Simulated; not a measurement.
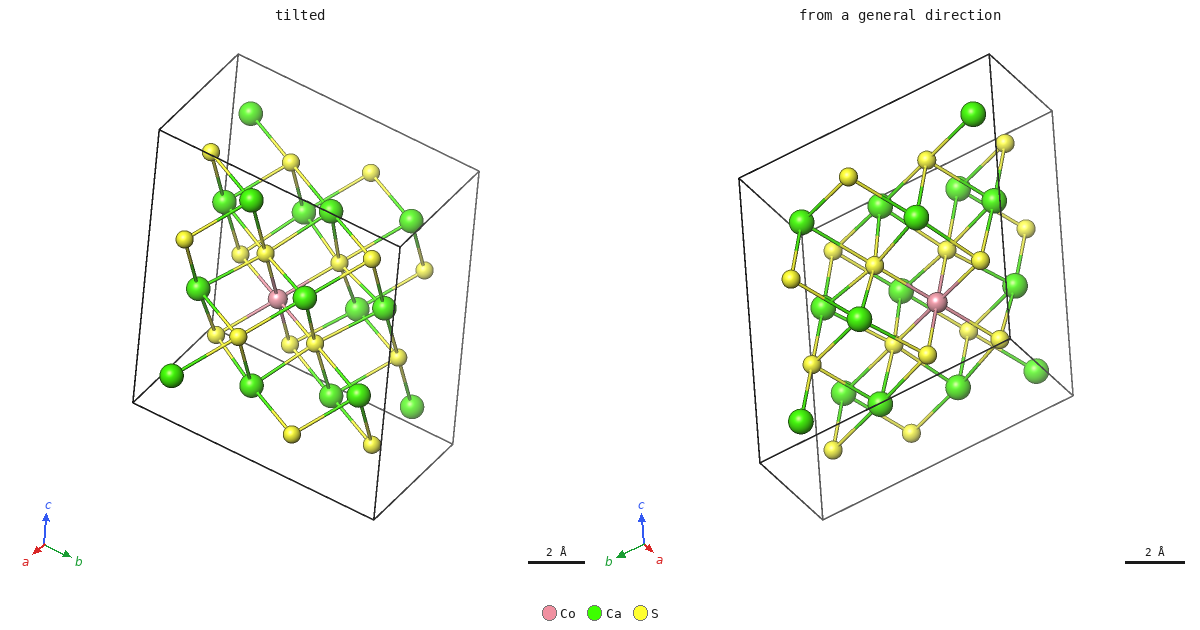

The image is a ball-and-stick drawing of a crystal, viewed slightly off an axis and from a general direction. The edges of the supercell are marked. The host is CaS, in a cell of 32 sites, and the cell carries a charge of +1.

What imperfection does the supercell contain?

Cobalt on a calcium site (a substitutional impurity). It is bonded to six S in an octahedral arrangement at about 2.6 Å.

Run with an electronic-structure code, DFT PBE, scalar-relativistic, plane waves, PAW and these settings: a basis cut at 420 eV, k-mesh 2×2×2, Gaussian smearing of 0.01 eV, collinear spins.

Does the cell have a net magnetic moment?

Yes, 4.0 μB in the cell.

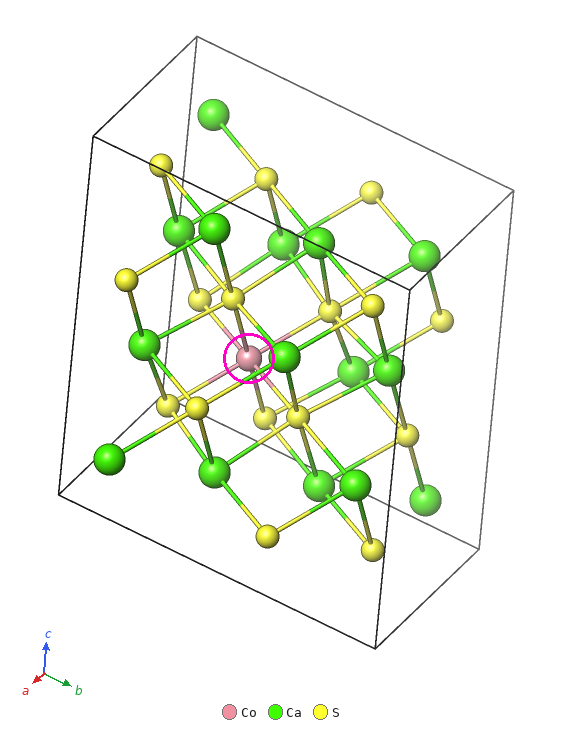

The same cell with a ring at the defect's site.

The atoms were relaxed in the host's cell with the program, DFT PBE, scalar-relativistic, plane waves, PAW.

The PBE relaxation behind this (32 atoms in its input) took 70 s of wall time on 4 threads of Arm Neoverse V1, with a peak memory of 2.3 GiB. The machine was shared, so the time is rough. The program was a development build.
